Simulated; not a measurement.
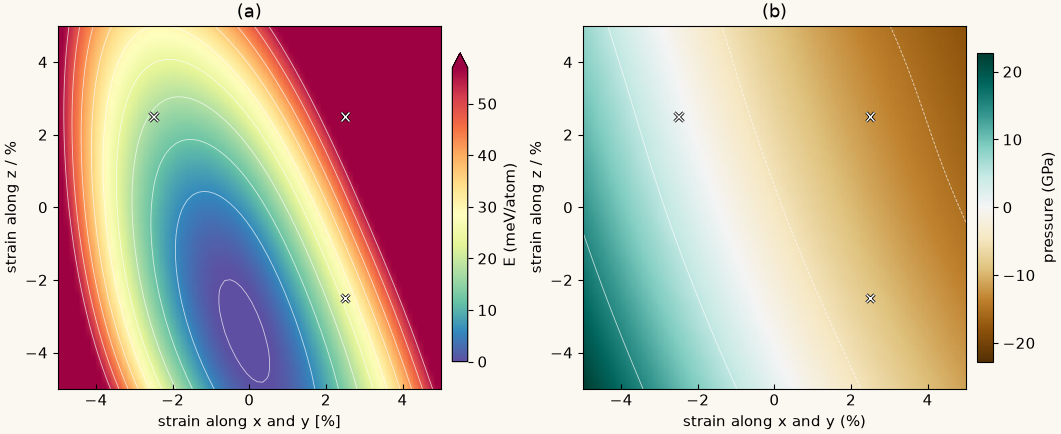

TiSi (Amm2, No. 38; 2 atoms in the cell). The cell is strained homogeneously, by one strain along x and y and another along z, with fractional coordinates fixed (x along [1 0 0], z along [0 0 1] of the conventional cell). The first coordinate is: strain along x and y; the second: strain along z. The grid has 5 × 5 points. At 3 points there is no value. Energies are in meV/atom, from the lowest grid point. The reference cell is the one listed in the database, not relaxed at this level. Computed with DFT PBEsol, scalar-relativistic, plane waves, PAW. Settings: cutoff 420 eV, k-mesh 12×18×18 in the order of the run's cell vectors, gaussian smearing 0.15 eV, no spin polarisation.

Panel (a) is the energy and panel (b) the computed pressure on the same grid.

Drawn: a smooth colour map with a few white contour lines, crosses at grid points without a value, one colour for all values above the top of the scale. Between grid points the surface is interpolated.

How does the pressure vary over the map, and what is it at the lowest grid point?

Answer. It runs from −18.1 GPa at strain along x and y = 5.0 %, strain along z = 5.0 % to 22.8 GPa at strain along x and y = −5.0 %, strain along z = −5.0 %. At the lowest grid point, strain along x and y = 0.0 %, strain along z = −2.5 %, it is −1.7 GPa.
